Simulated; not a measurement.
## TiAl: a changed input and its effect

System: TiAl (2 atoms in the cell).
Method of run 1: DFT PBE, scalar-relativistic, plane waves, PAW, no spin polarisation.

The structure derives from a Materials Project entry. Text and figures count atoms from 1; the logs count them from 0 in places.

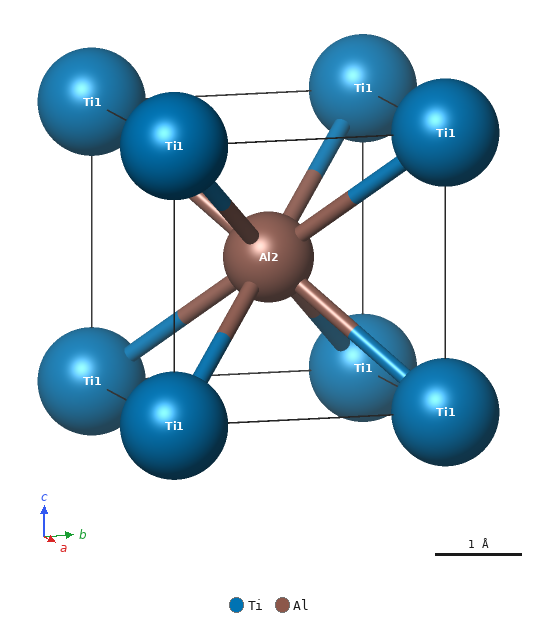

Fig. 1: The structure (ball-and-stick view of the cell of the calculation, seen slightly off an axis; atoms are numbered from 1 in the order of the input). Near neighbours in the crystal (not all of them lie inside the picture): Ti has 8 Al at 2.88 Å; Al has 8 Ti at 2.88 Å.

### Input file, run 1
```yaml
crystal:
  lattice:
    - [3.3306099809, 0.0, 0.0]
    - [0.0, 3.3306099809, 0.0]
    - [0.0, 0.0, 3.3306099809]
  atoms:
    - { symbol: Ti, position: [0.0, 0.0, 0.0] }
    - { symbol: Al, position: [0.5, 0.5, 0.5] }
basis:
  ecutwfc: 420
kpoints:
  mp_grid: { grid: [14, 14, 14] }
hamiltonian:
  xc: pbe
scf:
  occupations: { method: gaussian, width: 0.1 }
output:
  forces: true
  stress: true
  eigenvalues: true
  populations: true
```

Command:
```bash
dft run input.yaml --threads 1 --pin off --max-ram 1331MiB --backend cpu --events-out ev --progress --plain --runs-dir out
```

Hardware: 1 thread of an x86-64 CPU, shared host.

### Output, shortened to warnings, some set-up lines, iterations and results (run 1)
```
Basis set: ecut = 420 eV, 739 PW (Γ), exchange–correlation on 48×48×48 points (8 copies of the dense FFT grid, shifted against one another)
Symmetry: 48 space group operations
k-points: 120 of 2744
Initial density: superposition of atomic densities (neutral atoms: chi_scale 0, normalization atom), corrected by the library's trained network
[...]
SCF iter   1: F=—  HF=-3037.526750 eV  |F-HF|=—  |Δ(HF+E_count)|=         —  Δρ=5.71e-3  dr2=1.54e-2  ethr=1.77e-3  ⟨swp⟩=5.0  Hψ=7321  notcnv=0
SCF iter   2: F=—  HF=-3037.525225 eV  |F-HF|=—  |Δ(HF+E_count)|=   1.52e-3  Δρ=3.56e-3  dr2=7.17e-3  ethr=1.03e-4  ⟨swp⟩=1.0  Hψ=2400  notcnv=0
SCF iter   3: F=—  HF=-3037.523783 eV  |F-HF|=—  |Δ(HF+E_count)|=   1.44e-3  Δρ=3.34e-4  dr2=9.07e-6  ethr=4.78e-5  ⟨swp⟩=2.1  Hψ=1713  notcnv=0
SCF iter   4: F=—  HF=-3037.523783 eV  |F-HF|=—  |Δ(HF+E_count)|=   3.68e-7  Δρ=7.82e-5  dr2=1.86e-6  ethr=6.05e-8  ⟨swp⟩=2.4  Hψ=2200  notcnv=0
SCF iter   5: F=-3037.523782 eV  HF=-3037.523782 eV  |F-HF|=4.59e-9  |Δ(HF+E_count)|=   5.30e-7  Δρ=8.08e-6  dr2=7.30e-9  ethr=1.24e-8  ⟨swp⟩=3.0  Hψ=2363  notcnv=0
SCF iter   6: F=-3037.523782 eV  HF=-3037.523782 eV  |F-HF|=4.18e-11  |Δ(HF+E_count)|=   5.12e-9  Δρ=8.38e-7  dr2=9.89e-11  ethr=4.87e-11  ⟨swp⟩=2.4  Hψ=4306  notcnv=0
SCF 1 converged in 6 iterations: F = -3037.523782 eV  dr2 = 9.89e-11
SCF converged after 6 iterations
Free energy (F): -3037.523782 eV
Harris-Foulkes:  -3037.523782 eV  (|F-HF|=4.18e-11)
Internal energy: -3037.509513 eV  (E = F + TS)
E sigma→0 (E₀):  -3037.516647 eV
Entropy (-TS):   -0.014270 eV (-7.135 meV/atom)
Fermi energy:    9.694230 eV
--- Per-component energies (eV) ---
  E_band       = -189.333275
  E_kinetic    = 291.345685
  E_local      = -1091.615408  (includes V_loc(G=0)·N_el)
  E_nonlocal   = 18.943864
  E_hartree    = 457.700190
  E_xc         = -135.678813
  E_vxc        = -148.865165  (∫ρ·V_xc dr)
  E_paw        = -1514.975492  (= ΣΔE_a)
  E_vpaw       = -174.542541  (= ΣTr[D̂ρ^β])
  E_aug_tail   = 0.000123  (compensation charges beyond the density's cutoff)
  E_ewald      = -1063.229662
  E_smearing   = -0.014270  (= −TS)
  E_closure    = 0.000000  (closes the sum)
  Σ components = -3037.523782   (vs F -3037.523782, Δ=0.00e0)
--- Forces (eV/Å), atoms counted from 1 ---
  atom   1  Ti     0.00000000     0.00000000    -0.00000000
  atom   2  Al     0.00000000     0.00000000    -0.00000000
  max |Σ_I F_I| component: 4.60e-31 eV/Å
--- Stress (GPa, compression-positive) ---
      -11.293948       0.000000       0.000000
        0.000000     -11.293948       0.000000
       -0.000000       0.000000     -11.293948
  P = ⅓ Tr σ = -11.2939 GPa (-112.939 kbar)
--- Löwdin populations: 2 sites ---
  site symbol       q [e]
     0     Ti     11.4502
     1     Al      3.4524
  spilling = 0.006491 (of n_electrons = 15.000000)
```

For run 2 the input was changed thus:
```diff
-    - [3.3306099809, 0.0, 0.0]
-    - [0.0, 3.3306099809, 0.0]
-    - [0.0, 0.0, 3.3306099809]
+    - [3.2591446222, 0.0, 0.0]
+    - [0.0, 3.2591446222, 0.0]
+    - [0.0, 0.0, 3.2591446222]
-  xc: pbe
+  xc: lda
```

Predict how the results change.

The total energies belong to different methods, so their difference says nothing on which is more stable or more accurate. The pressure goes from −11.29 to −12.32 GPa. The volume per atom goes from 18.47 to 17.31 Å³. The functional changes from PBE to LDA. The number of SCF iterations is the same. The plane waves at Γ go from 739 to 691.

### Output, shortened to warnings, some set-up lines, iterations and results (run 2)
```
Basis set: ecut = 420 eV, 691 PW (Γ)
Symmetry: 48 space group operations
k-points: 120 of 2744
Initial density: superposition of atomic densities (neutral atoms: chi_scale 0, normalization atom), corrected by the library's trained network
[...]
SCF iter   1: F=—  HF=-2963.574171 eV  |F-HF|=—  |Δ(HF+E_count)|=         —  Δρ=6.82e-3  dr2=2.65e-2  ethr=1.77e-3  ⟨swp⟩=5.0  Hψ=7319  notcnv=0
SCF iter   2: F=—  HF=-2963.571570 eV  |F-HF|=—  |Δ(HF+E_count)|=   2.60e-3  Δρ=4.81e-3  dr2=1.45e-2  ethr=1.77e-4  ⟨swp⟩=1.0  Hψ=2400  notcnv=0
SCF iter   3: F=—  HF=-2963.568445 eV  |F-HF|=—  |Δ(HF+E_count)|=   3.12e-3  Δρ=4.47e-4  dr2=1.67e-5  ethr=9.65e-5  ⟨swp⟩=2.0  Hψ=1635  notcnv=0
SCF iter   4: F=—  HF=-2963.568460 eV  |F-HF|=—  |Δ(HF+E_count)|=   1.52e-5  Δρ=2.95e-5  dr2=2.27e-7  ethr=1.11e-7  ⟨swp⟩=2.0  Hψ=1766  notcnv=0
SCF iter   5: F=-2963.568460 eV  HF=-2963.568460 eV  |F-HF|=7.71e-9  |Δ(HF+E_count)|=   2.98e-8  Δρ=7.52e-6  dr2=1.02e-8  ethr=1.51e-9  ⟨swp⟩=2.0  Hψ=2231  notcnv=0
SCF iter   6: F=-2963.568460 eV  HF=-2963.568460 eV  |F-HF|=8.86e-10  |Δ(HF+E_count)|=   3.57e-9  Δρ=1.48e-6  dr2=8.82e-10  ethr=6.81e-11  ⟨swp⟩=1.5  Hψ=4551  notcnv=0
SCF 1 converged in 6 iterations: F = -2963.568460 eV  dr2 = 8.82e-10
SCF converged after 6 iterations
Free energy (F): -2963.568460 eV
Harris-Foulkes:  -2963.568460 eV  (|F-HF|=8.86e-10)
Internal energy: -2963.554722 eV  (E = F + TS)
E sigma→0 (E₀):  -2963.561591 eV
Entropy (-TS):   -0.013738 eV (-6.869 meV/atom)
Fermi energy:    10.206087 eV
--- Per-component energies (eV) ---
  E_band       = -178.302469
  E_kinetic    = 293.469639
  E_local      = -1064.044925  (includes V_loc(G=0)·N_el)
  E_nonlocal   = 23.621703
  E_hartree    = 447.192067
  E_xc         = -135.147398
  E_vxc        = -149.842528  (∫ρ·V_xc dr)
  E_paw        = -1442.483785  (= ΣΔE_a)
  E_vpaw       = -175.889358  (= ΣTr[D̂ρ^β])
  E_aug_tail   = 0.000093  (compensation charges beyond the density's cutoff)
  E_ewald      = -1086.543782
  E_core_change = 0.381667  (= ΣΔE_core)
  E_smearing   = -0.013738  (= −TS)
  E_closure    = -0.000000  (closes the sum)
  Σ components = -2963.568460   (vs F -2963.568460, Δ=0.00e0)
--- Forces (eV/Å), atoms counted from 1 ---
  atom   1  Ti    -0.00000000     0.00000000     0.00000000
  atom   2  Al     0.00000000    -0.00000000    -0.00000000
  max |Σ_I F_I| component: 3.12e-31 eV/Å
--- Stress (GPa, compression-positive) ---
      -12.322647       0.000000       0.000000
        0.000000     -12.322647       0.000000
        0.000000       0.000000     -12.322647
  P = ⅓ Tr σ = -12.3226 GPa (-123.226 kbar)
--- Löwdin populations: 2 sites ---
  site symbol       q [e]
     0     Ti     11.5060
     1     Al      3.4033
  spilling = 0.006049 (of n_electrons = 15.000000)
```

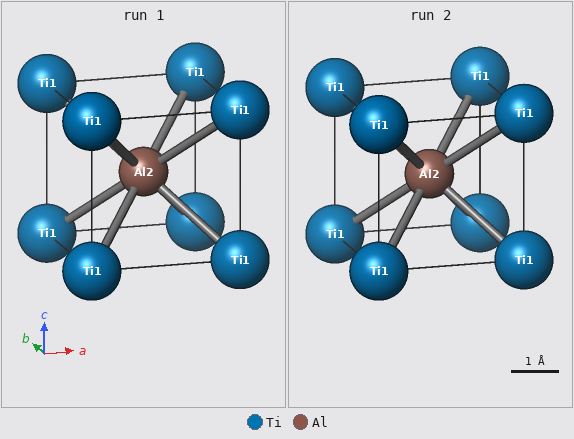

Fig. 2: The two input geometries at one scale (ball-and-stick view of the cell of the calculation, seen slightly off an axis). No atom moves by more than 0.005 Å relative to the cell. The volume changes by −6.3 %, with a = b = c 3.331 → 3.259 Å (−2.1 %). Among the contacts that change: Ti1–Al2 2.884 → 2.823 Å.

### The two runs side by side

| quantity | run 1 | run 2 |
| --- | --- | --- |
| outcome | converged | converged |
| free energy per atom (eV) | −1518.7619 | −1481.7842 |
| energy per atom, smearing taken to zero (eV) | −1518.7583 | −1481.7808 |
| gap on the mesh (eV) | 0.00 | 0.00 |
| pressure (GPa) | −11.29 | −12.32 |
| volume per atom (Å³) | 18.47 | 17.31 |
| largest force (eV/Å) | 0.000 | 0.000 |
| SCF iterations | 6 | 6 |
| irreducible k-points | 120 | 120 |
| plane waves at Γ | 739 | 691 |
| wall time (shared host) | 7.6 s | 7.3 s |

For run 1: The cell is under a tension of 11.3 GPa at this level, so it is not at its volume of zero pressure. For run 2: The cell is under a tension of 12.3 GPa at this level, so it is not at its volume of zero pressure.
